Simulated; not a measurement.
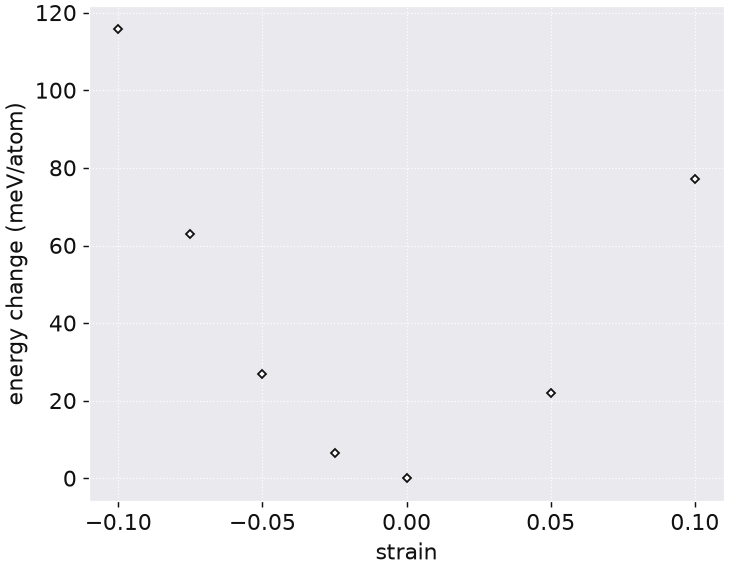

The plot gives the computed energy change against strain for Al₂Cu, space group Fm-3m (No. 225).

Starting cell:
```xyz
3
Lattice="-2.0446 2.0446 2.8912 2.0446 -2.0446 2.8912 2.0446 2.0446 -2.8912" Properties=species:S:1:pos:R:3 pbc="T T T"
Al    0.0000    2.0446    1.4456
Al    2.0446    0.0000    1.4456
Cu    0.0000    0.0000    2.8912
```

Method: homogeneous strain of a crystal along one Voigt pattern with engineering shear, fractional coordinates fixed, by plane-wave density functional theory with PAW datasets, free energies less that of the undisturbed cell; scalar-relativistic. Level: PBE, no spin polarisation.

wave cutoff 420 eV; k mesh 16×16×16; occupations Gaussian; smearing width 0.15 eV; k shift (0, 0, 0) (mesh steps); start relaxed; strain pattern (0, 1, 0, 0, 0, 0) (xx yy zz yz xz xy with engineering shear).

The points at strain 0.0250, 0.0750 and 0.0875 are left out of the plot. What values does the calculation give there?

```
strain  energy change (meV/atom)
0.0250                         6
0.0750                        47
0.0875                        61
```

Cost: 10 of the runs behind this (PBE single point; inputs of 3 atoms) needed 13 to 24 s of wall time each (median 23 s), on one thread of Intel Xeon Platinum 8259CL (Skylake/Cascade Lake). The hosts were shared, so the times are rough. The program was a development build.
